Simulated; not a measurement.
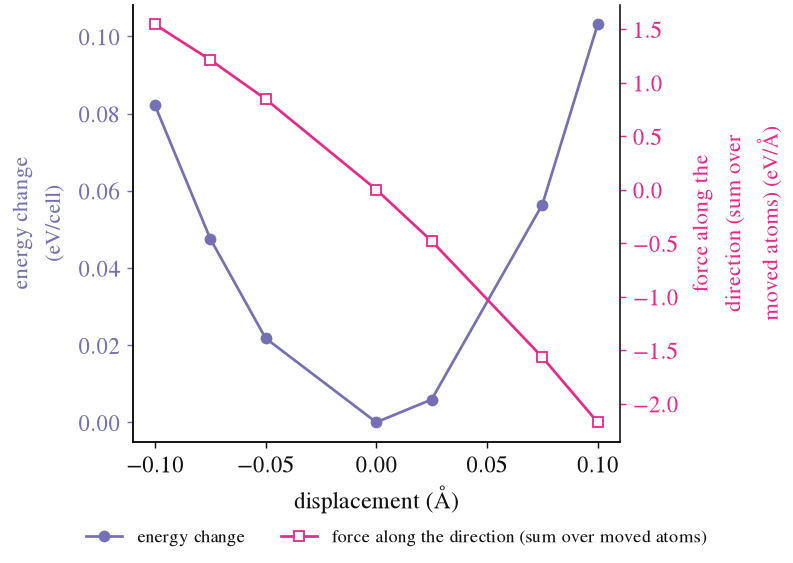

Plotted: energy change and force along the direction (sum over moved atoms) against displacement for GaP, space group P6_3mc (No. 186).

Structure:
```
CELL_PARAMETERS angstrom
3.88111 0.00000 0.00000
-1.94056 3.36114 0.00000
0.00000 0.00000 6.39368
ATOMIC_POSITIONS crystal
Ga 0.66667 0.33333 0.49995
Ga 0.33333 0.66667 0.99995
P 0.66667 0.33333 0.87405
P 0.33333 0.66667 0.37405
```

How it was computed, with an electronic-structure code: all atoms of one element of a crystal moved along a line, all else fixed, by plane-wave density functional theory with PAW datasets, free energies less that of the undisturbed cell; scalar-relativistic. Level: PBE, no spin polarisation.

- wave cutoff: 420 eV
- k mesh: 9×9×4
- occupations: Gaussian
- smearing width: 0.05 eV
- k shift: (0, 0, 0) (mesh steps)
- start: relaxed
- moved element: Ga
- direction: (0, 0, 1) (Cartesian unit vector)

The numbers behind the figure:

```tsv
displacement (Å)	energy change (eV/cell)	force along the direction (sum over moved atoms) (eV/Å)
-0.100	0.0822	1.54
-0.075	0.0476	1.21
-0.050	0.0218	0.85
0.000	0.0000	0.00
0.025	0.0059	-0.48
0.075	0.0564	-1.57
0.100	0.1031	-2.17
```

Note: odd k mesh can miss points on the zone edge.

Cost: 7 of the runs behind this (PBE single point; inputs of 4 atoms) took 6.6 to 17 s of wall time each (median 7.3 s), on 1 to 2 threads of Intel Xeon at 2.5 GHz (Skylake/Cascade Lake), where recorded. Some hosts were shared with other jobs. The program was a development build.
